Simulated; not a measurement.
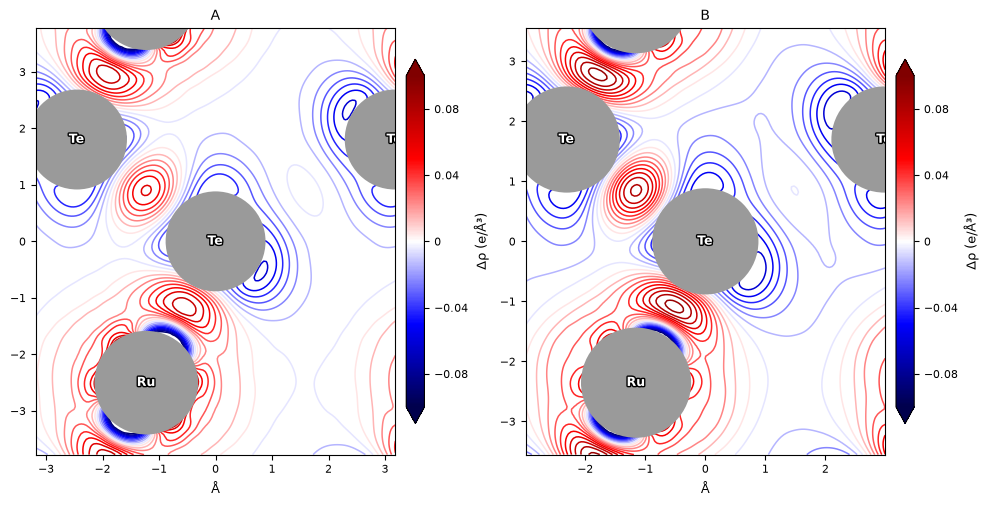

Te2Ru: deformation density on the (001) plane of the conventional cell at two volumes, with the same fractional coordinates and one colour scale. Grey discs cover the cores.

Space group Pnnm.

Method: DFT PBE, scalar-relativistic, plane waves, PAW.

**Which panel is the larger cell, by how much, and what changes?**

A is the larger cell: A has 120 % of the volume of B. From B to A, Ru–Te goes from 2.62 to 2.79 Å, and Δρ at its midpoint from +0.09 to +0.07 e/Å³. From B to A, Te–Te goes from 2.86 to 3.04 Å, and Δρ at its midpoint from +0.08 to +0.06 e/Å³. The pressure is 4 GPa in B and −11 GPa in A. Bader charges in B: Te +0.07 and Ru −0.14 e; in A: Te −0.01 and Ru +0.02 e. The rearranged charge is 0.30 e an atom in B and 0.30 e in A. The scaled cell isn't relaxed: forces reach 0.3 eV/Å.

Run times: 58 s (base cell) and 57 s (scaled cell), on 2 threads of Arm Neoverse N1, on a shared host.
